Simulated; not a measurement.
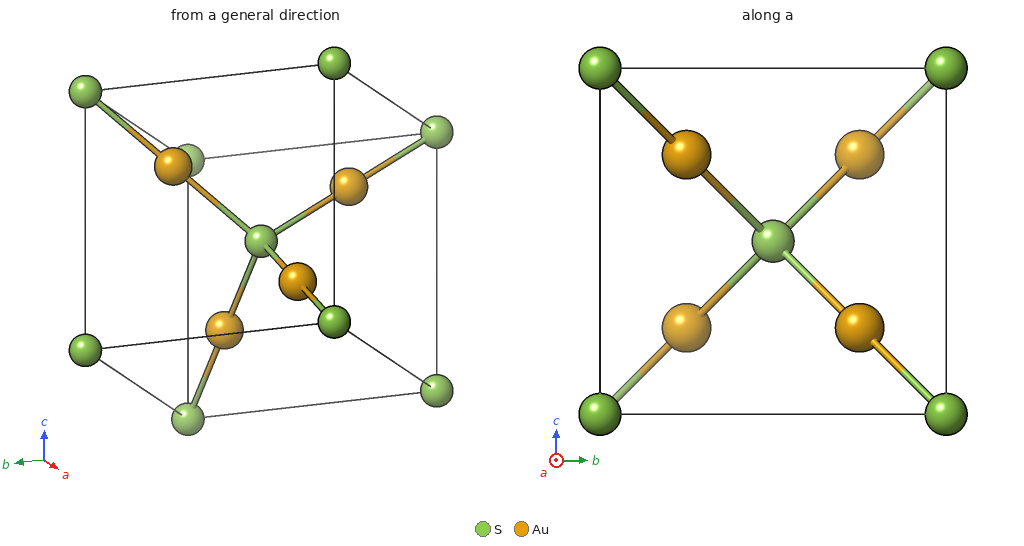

View from a general direction and along the a axis, drawn as a ball-and-stick model. The frame is the conventional unit cell; atoms at its boundary are shown with their periodic copies.

The lattice constants are a = 5.24 Å, b = 5.24 Å, c = 5.24 Å, α = 90.00°, β = 90.00°, γ = 90.00°.

Q: What is the chemical formula?

A: Au2S. The cell holds 4 Au, 2 S, counting shared atoms by their share.

Q: Give the space group.

A: Pn-3m (No. 224), with S on 2a and Au on 4b.

Q: Identify the structure type.

A: Cuprite (Cu₂O) type.

Q: Describe the environment of the Au atoms.

A: Each Au has two S in a linear arrangement at about 2.3 Å.

Q: What lies around S?

A: Each S has four Au in a tetrahedral arrangement at about 2.3 Å.

Q: In how many dimensions do the bonds extend?

A: The bonds build a three-dimensional framework.

Its origin is a structure as deposited in the Crystallography Open Database. Earlier steps of the study may have refined or changed the cell and positions. The program was used for an electronic-structure calculation on it.

Cost: the PBEsol phonon run behind this needed 71 s on 2 threads of AMD EPYC 7R13 (Zen 3), with a peak memory of 1.2 GiB. Command: `dft run input.yaml --threads 2 --pin off --max-ram 29491MiB --backend cpu --events-out ev --progress --plain --runs-dir out`. The host was shared, so the time is rough. The program was a development build.
